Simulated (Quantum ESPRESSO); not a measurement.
**Run report: CoPdO2, band-structure run (part 2 of 2)**

Continued. System: CoPdO2 (R-3m, 4 atoms in the cell). Method: Kohn-Sham DFT of a periodic cell, LDA, GBRV 1.5 LDA, spin-polarised (Quantum ESPRESSO 7.5); cutoff 761.92 eV, 11×11×11 k-mesh, fermi-dirac of 0.05 eV, collinear spins. The structure derives from a Materials Project entry.

Geometry of the input (Å; fractional positions):
```
1.4317  0.8266  5.9578
-1.4317  0.8266  5.9578
0.0000  -1.6532  5.9578
Pd 0.0000  0.0000  0.0000
Co 0.5000  0.5000  0.5000
O  0.1125  0.1125  0.1125
O  0.8875  0.8875  0.8875
```

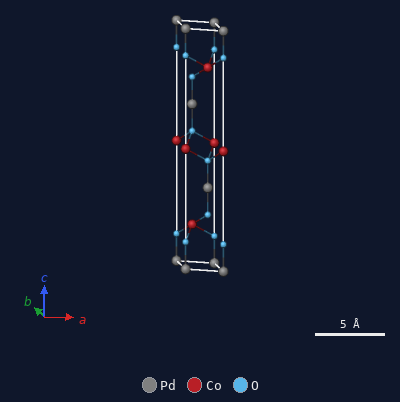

Fig. 1: The structure (ball-and-stick view of the cell 3 times as large as that of the calculation, set on its symmetry axes, seen slightly off an axis). An atom can appear more than once, as a periodic image.

## Log, continued
```
     total energy              =    -558.93467468 Ry
     estimated scf accuracy    <       8.96774282 Ry

     total magnetization       =     1.30 Bohr mag/cell
     absolute magnetization    =     1.68 Bohr mag/cell

     iteration #  2     ecut=    56.00 Ry     beta= 0.30
     Davidson diagonalization with overlap
     ethr =  1.00E-02,  avg # of iterations =  2.3

     negative rho (up, down):  3.715E-02 3.719E-02

     total energy              =    -559.87060692 Ry
     estimated scf accuracy    <      16.98201094 Ry

     total magnetization       =     2.75 Bohr mag/cell
     absolute magnetization    =     2.76 Bohr mag/cell

     iteration #  3     ecut=    56.00 Ry     beta= 0.30
     Davidson diagonalization with overlap
     ethr =  1.00E-02,  avg # of iterations =  2.0

     negative rho (up, down):  3.728E-02 3.732E-02

     total energy              =    -561.21787727 Ry
     estimated scf accuracy    <       4.33157869 Ry

     total magnetization       =     0.41 Bohr mag/cell
     absolute magnetization    =     0.55 Bohr mag/cell

     iteration #  4     ecut=    56.00 Ry     beta= 0.30
     Davidson diagonalization with overlap
     ethr =  9.63E-03,  avg # of iterations =  1.0

     negative rho (up, down):  3.736E-02 3.739E-02

     total energy              =    -561.59048597 Ry
     estimated scf accuracy    <       0.96141638 Ry

     total magnetization       =     1.14 Bohr mag/cell
     absolute magnetization    =     1.29 Bohr mag/cell

     iteration #  5     ecut=    56.00 Ry     beta= 0.30
     Davidson diagonalization with overlap
     ethr =  2.14E-03,  avg # of iterations =  1.0

     negative rho (up, down):  3.741E-02 3.745E-02

     total energy              =    -561.66073328 Ry
     estimated scf accuracy    <       0.28862538 Ry

     total magnetization       =     0.33 Bohr mag/cell
     absolute magnetization    =     0.71 Bohr mag/cell

     iteration #  6     ecut=    56.00 Ry     beta= 0.30
     Davidson diagonalization with overlap
     ethr =  6.41E-04,  avg # of iterations =  1.1

     negative rho (up, down):  3.749E-02 3.756E-02

     total energy              =    -561.68048476 Ry
     estimated scf accuracy    <       0.04485501 Ry

     total magnetization       =     0.26 Bohr mag/cell
     absolute magnetization    =     0.65 Bohr mag/cell

     iteration #  7     ecut=    56.00 Ry     beta= 0.30
     Davidson diagonalization with overlap
     ethr =  9.97E-05,  avg # of iterations =  1.3

     negative rho (up, down):  3.756E-02 3.767E-02

     total energy              =    -561.69704901 Ry
     estimated scf accuracy    <       0.07956386 Ry

     total magnetization       =     0.10 Bohr mag/cell
     absolute magnetization    =     0.45 Bohr mag/cell

     iteration #  8     ecut=    56.00 Ry     beta= 0.30
     Davidson diagonalization with overlap
     ethr =  9.97E-05,  avg # of iterations =  1.0

     negative rho (up, down):  3.761E-02 3.771E-02

     total energy              =    -561.68302895 Ry
     estimated scf accuracy    <       0.11022908 Ry

     total magnetization       =     0.07 Bohr mag/cell
     absolute magnetization    =     0.25 Bohr mag/cell

     iteration #  9     ecut=    56.00 Ry     beta= 0.30
     Davidson diagonalization with overlap
     ethr =  9.97E-05,  avg # of iterations =  1.1

     negative rho (up, down):  3.762E-02 3.771E-02

     total energy              =    -561.69328657 Ry
     estimated scf accuracy    <       0.00215463 Ry

     total magnetization       =     0.00 Bohr mag/cell
     absolute magnetization    =     0.12 Bohr mag/cell

     iteration # 10     ecut=    56.00 Ry     beta= 0.30
     Davidson diagonalization with overlap
     ethr =  4.79E-06,  avg # of iterations =  2.5

     negative rho (up, down):  3.763E-02 3.765E-02

     total energy              =    -561.69313027 Ry
     estimated scf accuracy    <       0.00325182 Ry

     total magnetization       =     0.00 Bohr mag/cell
     absolute magnetization    =     0.09 Bohr mag/cell

     iteration # 11     ecut=    56.00 Ry     beta= 0.30
     Davidson diagonalization with overlap
     ethr =  4.79E-06,  avg # of iterations =  2.0

     negative rho (up, down):  3.763E-02 3.767E-02

     total energy              =    -561.69329030 Ry
     estimated scf accuracy    <       0.00220035 Ry

     total magnetization       =    -0.00 Bohr mag/cell
     absolute magnetization    =     0.01 Bohr mag/cell

     iteration # 12     ecut=    56.00 Ry     beta= 0.30
     Davidson diagonalization with overlap
     ethr =  4.79E-06,  avg # of iterations =  1.0

     negative rho (up, down):  3.764E-02 3.765E-02

     total energy              =    -561.69337013 Ry
     estimated scf accuracy    <       0.00024445 Ry

     total magnetization       =    -0.00 Bohr mag/cell
     absolute magnetization    =     0.02 Bohr mag/cell

     iteration # 13     ecut=    56.00 Ry     beta= 0.30
     Davidson diagonalization with overlap
     ethr =  5.43E-07,  avg # of iterations =  1.1

     negative rho (up, down):  3.764E-02 3.764E-02

     total energy              =    -561.69340239 Ry
     estimated scf accuracy    <       0.00001942 Ry

     total magnetization       =    -0.00 Bohr mag/cell
     absolute magnetization    =     0.01 Bohr mag/cell

     iteration # 14     ecut=    56.00 Ry     beta= 0.30
     Davidson diagonalization with overlap
     ethr =  4.32E-08,  avg # of iterations =  1.1

     negative rho (up, down):  3.764E-02 3.764E-02

     total energy              =    -561.69340640 Ry
     estimated scf accuracy    <       0.00000165 Ry

     total magnetization       =    -0.00 Bohr mag/cell
     absolute magnetization    =     0.00 Bohr mag/cell

     iteration # 15     ecut=    56.00 Ry     beta= 0.30
     Davidson diagonalization with overlap
     ethr =  3.66E-09,  avg # of iterations =  1.0

     negative rho (up, down):  3.764E-02 3.764E-02

     total energy              =    -561.69340616 Ry
     estimated scf accuracy    <       0.00000323 Ry

     total magnetization       =    -0.00 Bohr mag/cell
     absolute magnetization    =     0.00 Bohr mag/cell

     iteration # 16     ecut=    56.00 Ry     beta= 0.30
     Davidson diagonalization with overlap
     ethr =  3.66E-09,  avg # of iterations =  1.0

     negative rho (up, down):  3.764E-02 3.764E-02

     total energy              =    -561.69340643 Ry
     estimated scf accuracy    <       0.00000001 Ry

     total magnetization       =     0.00 Bohr mag/cell
     absolute magnetization    =     0.00 Bohr mag/cell

     iteration # 17     ecut=    56.00 Ry     beta= 0.30
     Davidson diagonalization with overlap
     ethr =  2.33E-11,  avg # of iterations =  2.0

     negative rho (up, down):  3.764E-02 3.764E-02

     total energy              =    -561.69340644 Ry
     estimated scf accuracy    <          3.6E-09 Ry

     total magnetization       =     0.00 Bohr mag/cell
     absolute magnetization    =     0.00 Bohr mag/cell

     iteration # 18     ecut=    56.00 Ry     beta= 0.30
     Davidson diagonalization with overlap
     ethr =  7.97E-12,  avg # of iterations =  1.0

     negative rho (up, down):  3.764E-02 3.764E-02

     Magnetic moment per site  (integrated on atomic sphere of radius R)
     atom   1 (R=0.196)  charge= 11.9570  magn=  0.0000
     atom   2 (R=0.187)  charge= 14.1374  magn=  0.0000
     atom   3 (R=0.187)  charge=  5.2501  magn= -0.0000
     atom   4 (R=0.187)  charge=  5.2501  magn= -0.0000

     End of self-consistent calculation

     Number of k-points >= 100: set verbosity='high' to print the bands.

     the Fermi energy is    13.2857 ev

!    total energy              =    -561.69340644 Ry
     estimated scf accuracy    <          5.9E-10 Ry
     smearing contrib. (-TS)   =      -0.00018684 Ry
     internal energy E=F+TS    =    -561.69321959 Ry

     The total energy is F=E-TS. E is the sum of the following terms:
     one-electron contribution =    -282.73792870 Ry
     hartree contribution      =     170.07922789 Ry
     xc contribution           =     -77.52907505 Ry
     ewald contribution        =    -371.50544373 Ry

     total magnetization       =     0.00 Bohr mag/cell
     absolute magnetization    =     0.00 Bohr mag/cell

     convergence has been achieved in  18 iterations

     negative rho (up, down):  3.764E-02 3.764E-02

     Forces acting on atoms (cartesian axes, Ry/au):

     atom    1 type  1   force =    -0.00000000   -0.00000000   -0.00000000
     atom    2 type  2   force =     0.00000000    0.00000000    0.00000000
     atom    3 type  3   force =    -0.00000000    0.00000000    0.01690226
     atom    4 type  3   force =    -0.00000000    0.00000000   -0.01690226

     Total force =     0.023903     Total SCF correction =     0.000051

     Computing stress (Cartesian axis) and pressure

     negative rho (up, down):  3.764E-02 3.764E-02
          total   stress  (Ry/bohr**3)                   (kbar)     P=     -171.44
  -0.00112195   0.00000000   0.00000000         -165.04        0.00        0.00
   0.00000000  -0.00112195  -0.00000000            0.00     -165.04       -0.00
   0.00000000  -0.00000000  -0.00125238            0.00       -0.00     -184.23

=------------------------------------------------------------------------------=
   JOB DONE.
=------------------------------------------------------------------------------=
```

## Key numbers

```json
{"quantity": "outcome", "value": "converged"}
{"quantity": "space group (tolerance 0.01 Å)", "value": "R-3m (166)"}
{"quantity": "electrons treated", "value": "45"}
{"quantity": "free energy", "value": "−7642.2281 eV"}
{"quantity": "Fermi energy", "value": "13.286 eV"}
{"quantity": "gap on the k-point mesh", "value": "none (metallic)"}
{"quantity": "net moment of the cell", "value": "0.00 μB"}
{"quantity": "integrated absolute moment", "value": "0.00 μB"}
{"quantity": "pressure", "value": "−17.14 GPa"}
{"quantity": "largest force (length of the vector)", "value": "0.435 eV/Å"}
{"quantity": "hardware", "value": "2 threads of Intel Xeon (Granite Rapids), 128 GiB of memory available, shared host"}
{"quantity": "wall time", "value": "8.9 min (CPU time 17 min)"}
{"quantity": "peak memory", "value": "0.74 GiB"}
```

## Notes

Notes on the run: negative rho. The cell is under a tension of 17.1 GPa at this level, so it is not at its equilibrium volume.
